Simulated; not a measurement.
A series of calculations on NbP

## 1. Relaxation

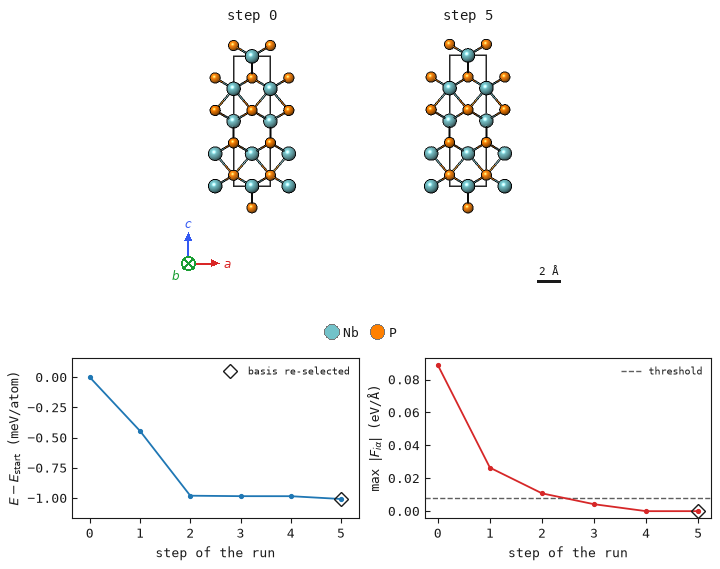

First and last geometry of a relaxation of a crystal of NbP (set up in I4_1md), with the history of the run. A ball-and-stick model of the cell of the calculation, seen along the b axis.

Case: biaxial strain in the a-b plane of -2.0 %; c and atoms relaxed.

Level of theory: DFT PBE, scalar-relativistic, plane waves, PAW.

The input:
```yaml
crystal:
  lattice:
    - [3.2801059084, 0.0, 0.0]
    - [0.0, 3.2801059084, 0.0]
    - [0.0, 0.0, 11.5651000377]
  atoms:
    - { symbol: Nb, position: [0.5, 0.5, -0.0004491331] }
    - { symbol: Nb, position: [0.0, 0.5, 0.7495508669] }
    - { symbol: Nb, position: [0.0, 0.0, 0.4995508669] }
    - { symbol: Nb, position: [0.5, 0.0, 0.2495508669] }
    - { symbol: P, position: [0.0, 0.0, 0.0830777081] }
    - { symbol: P, position: [0.5, 0.0, 0.8330777081] }
    - { symbol: P, position: [0.5, 0.5, 0.5830777081] }
    - { symbol: P, position: [0.0, 0.5, 0.3330777081] }
basis:
  ecutwfc: 420
kpoints:
  mp_grid: { grid: [10, 10, 4] }
hamiltonian:
  xc: pbe
scf:
  occupations: { method: gaussian, width: 0.1 }
output:
  forces: true
  stress: true
  eigenvalues: true
relax:
  adjacent_minimum: "off"
  f_tol: 0.008
  max_steps: 40
  cell: { stress_tol: 0.015, fix: [a, b, gamma] }
```

Run as
```bash
dft run input.yaml --threads 1 --pin off --max-ram 2560MiB --backend cpu --events-out ev --progress --plain --runs-dir out
```

Q: Read the history and describe the run.

A: It converged. After 4 accepted moves (5 points after the start) the energy has fallen by 1.0 meV per atom. Largest force component: 0.089 eV/Å at the start, under 0.0001 eV/Å at the end. Pressure: 6.52 GPa at the start and 4.99 GPa at the end. At 1 point the geometry stayed and the basis and grid were re-selected for the new cell (energy shift of less than 0.05 meV per atom at most each time). The largest moves relative to the cell, 0.006 Å, are those of 8 atoms (Nb1, Nb2, Nb3, Nb4 and others). Nb4 goes along −c. Largest moves by element: Nb 0.006 Å, P 0.006 Å. The drawn cell changes as follows: a = b unchanged at 3.280 Å, c 11.565 → 11.657 Å (+0.8 %); the volume changes by +0.8 %. Some distances before and after: Nb1–P5 2.513 → 2.520 Å. The space group stays I4_1md (No. 109).

| step | E − E(0), meV/atom | largest force component, eV/Å | pressure, GPa | volume, Å³/atom | note |
| --- | --- | --- | --- | --- | --- |
| 0 | 0.00 | 0.0888 | 6.52 | 15.554 |  |
| 1 | -0.44 | 0.0264 | 3.84 | 15.775 |  |
| 2 | -0.98 | 0.0108 | 4.94 | 15.682 |  |
| 3 | -0.98 | 0.0042 | 5.00 | 15.677 |  |
| 4 | -0.98 | 0.0000 | 4.99 | 15.678 |  |
| 5 | -1.01 | 0.0000 | 4.99 | 15.678 | same geometry, new basis |

## 2. Relaxation

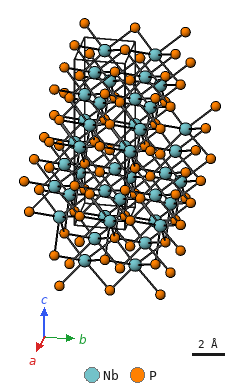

Solid NbP (set up in I4_1md), before the relaxation. The picture is a ball-and-stick view of the cell of the calculation, repeated 3 × 2 × 1 with one cell outlined, seen from a free direction.

Case: biaxial strain in the a-b plane of -3.0 %; c and atoms relaxed.

The calculation used DFT PBE, scalar-relativistic, plane waves, PAW.

Input
```yaml
crystal:
  lattice:
    - [3.24663544, 0.0, 0.0]
    - [0.0, 3.24663544, 0.0]
    - [0.0, 0.0, 11.6336678244]
  atoms:
    - { symbol: Nb, position: [0.5, 0.5, -0.0009407074] }
    - { symbol: Nb, position: [0.0, 0.5, 0.7490592926] }
    - { symbol: Nb, position: [0.0, 0.0, 0.4990592926] }
    - { symbol: Nb, position: [0.5, 0.0, 0.2490592926] }
    - { symbol: P, position: [0.0, 0.0, 0.0835692824] }
    - { symbol: P, position: [0.5, 0.0, 0.8335692824] }
    - { symbol: P, position: [0.5, 0.5, 0.5835692824] }
    - { symbol: P, position: [0.0, 0.5, 0.3335692824] }
basis:
  ecutwfc: 420
kpoints:
  mp_grid: { grid: [10, 10, 4] }
hamiltonian:
  xc: pbe
scf:
  occupations: { method: gaussian, width: 0.1 }
output:
  forces: true
  stress: true
  eigenvalues: true
relax:
  adjacent_minimum: "off"
  f_tol: 0.008
  max_steps: 40
  cell: { stress_tol: 0.015, fix: [a, b, gamma] }
```

Launched with:
```bash
dft run input.yaml --threads 1 --pin off --max-ram 2560MiB --backend cpu --events-out ev --progress --plain --runs-dir out
```

Q: What does the optimiser find from here?

A: Over 4 accepted moves (5 points after the start) the energy falls by 2.3 meV per atom. Largest force component: 0.077 eV/Å at the start, under 0.0001 eV/Å at the end. The pressure goes from 10.17 to 7.55 GPa. The SCF was repeated once at an unchanged geometry on a basis and grid sized afresh for the cell, which shifted the energy by less than 0.05 meV per atom at most. The largest moves relative to the cell, 0.006 Å, are those of 8 atoms (Nb1, Nb2, Nb3, Nb4 and others). Nb3 goes along −c. By element the largest moves are Nb 0.006 Å, P 0.006 Å. The drawn cell changes as follows: a = b unchanged at 3.247 Å, c 11.634 → 11.785 Å (+1.3 %); the volume changes by +1.3 %. Near-neighbour distances that change, for instance: Nb1–P5 2.497 → 2.508 Å, Nb1–P6 2.518 → 2.528 Å. The space group stays I4_1md (No. 109).

After the run, drawn alike:

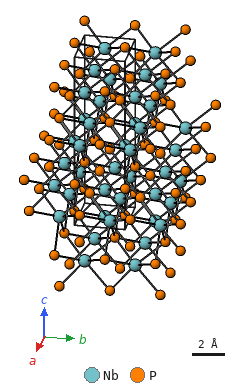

## 3. Series

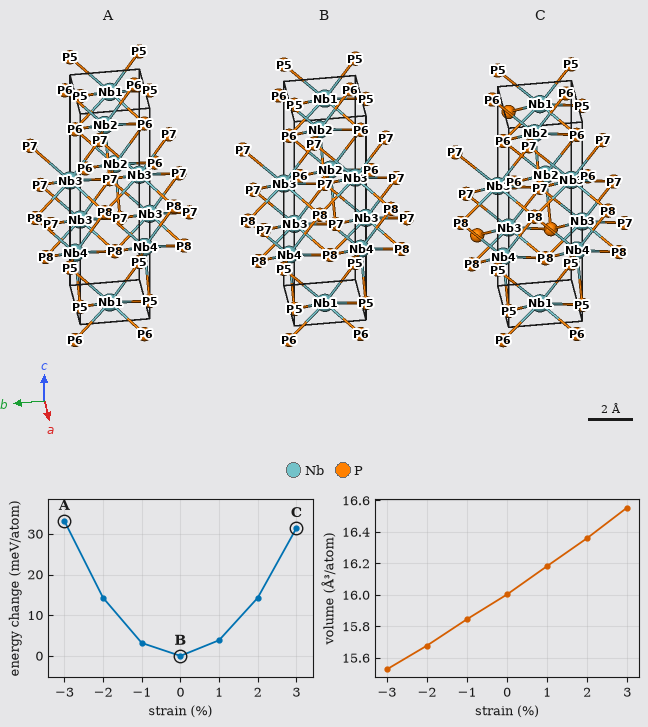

Members of a series of calculations on crystalline NbP (set up in I4_1md), marked on the first curve. A ball-and-stick model of the cell of the calculation, seen from a free direction.

The calculation used DFT PBE, scalar-relativistic, plane waves, PAW. Settings: plane-wave cutoff 420 eV; k-point mesh 10 × 10 × 4; occupations gaussian; smearing width 0.1 eV; no spin polarisation.

Q: Describe the series.

A: Biaxial strain in the a–b plane, c and atoms relaxed. A (strain −3.0 %): energy change 33.2 meV/atom, volume 15.53 Å³ per atom. B (strain 0.0 %): energy change 0.0 meV/atom, volume 16.00 Å³ per atom. C (strain 3.0 %): energy change 31.4 meV/atom, volume 16.56 Å³ per atom. The rest compares A with C. The drawn cell changes as follows: a = b 3.247 → 3.447 Å (+6.2 %), c 11.785 → 11.144 Å (−5.4 %); the volume changes by +6.6 %. Some distances before and after: Nb–P 2.508 → 2.597 Å, Nb–P 2.528 → 2.558 Å.

Wall time of the runs with 8 atoms in the input, where recorded: PBE single point, 23 s on one thread of AMD EPYC 7R43 (Zen 3); PBE cell relaxation (6 runs), 2 to 3 min each on one thread of AMD EPYC 7B13 (Zen 3). This isn't a like-for-like benchmark. The hosts were shared, and the program was a development build.
